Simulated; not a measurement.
Consider Al₂Cu.

The calculation's input:

```
crystal:
  lattice:
    - [-2.9988978291, 2.9988978291, 2.3927372905]
    - [2.9988978291, -2.9988978291, 2.3927372905]
    - [2.9988978291, 2.9988978291, -2.3927372905]
  atoms:
    - { symbol: Al, position: [0.84139308, 0.65860692, 0.5] }
    - { symbol: Al, position: [0.65860692, 0.15860692, 0.81721383] }
    - { symbol: Al, position: [0.34139308, 0.84139308, 0.18278617] }
    - { symbol: Al, position: [0.15860692, 0.34139308, 0.5] }
    - { symbol: Cu, position: [0.25, 0.25, 0.0] }
    - { symbol: Cu, position: [0.75, 0.75, 0.0] }
basis:
  ecutwfc: 420
kpoints:
  mp_grid: { grid: [10, 10, 10] }
hamiltonian:
  xc: pbe
scf:
  occupations: { method: gaussian, width: 0.1 }
output:
  forces: true
  stress: true
  eigenvalues: true
  write_density: true
  write_potential: true
  elf: true
  volumetric_format: npy
relax:
  adjacent_minimum: "off"
  f_tol: 0.005
  max_steps: 80
  cell: { stress_tol: 0.05 }
```

Command:

```sh
dft run input.yaml --threads 1 --pin off --max-ram 2560MiB --backend cpu --events-out ev --progress --plain --runs-dir out
```

Below, planes, directions and counts refer to the conventional cell (a = 6.05 Å, b = 6.05 Å, c = 4.88 Å, α = 90.00°, β = 90.00°, γ = 90.00°).

The fields are those of the relaxed geometry.

Space group I4/mcm; a cell that goes back to a database of computed crystals (as listed there, or changed since), not necessarily the ambient phase; computed without spin polarisation.

The calculation used an electronic-structure code, DFT PBE, scalar-relativistic, plane waves, PAW.

### Predict the valence pseudo-density and electron localisation function between the atoms.

Al–Al (2.72 Å): the density is about 0.25 e/Å³ at the midpoint; the ELF peaks at about 0.85 between the atoms.
Al–Al (2.90 Å): ρ is about 0.2 e/Å³ halfway; the ELF peaks at about 0.65 between the atoms.

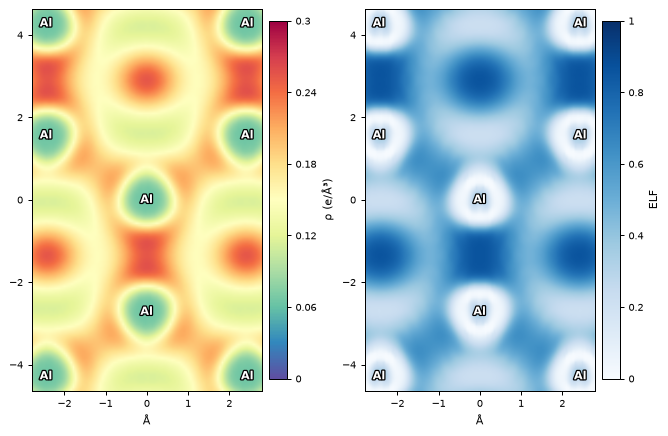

Computed valence pseudo-density and electron localisation function on the (110) plane of the conventional cell, in this order. 

Core electrons are frozen (PAW), and the valence fields are smoothed inside the atomic spheres.

A run of the PBE cell relaxation behind this (6 atoms in its input) took 40 s on one thread of Intel Xeon 6975P-C (Granite Rapids), with a peak memory of 0.61 GiB. The host was shared with other jobs. The program was a development build.
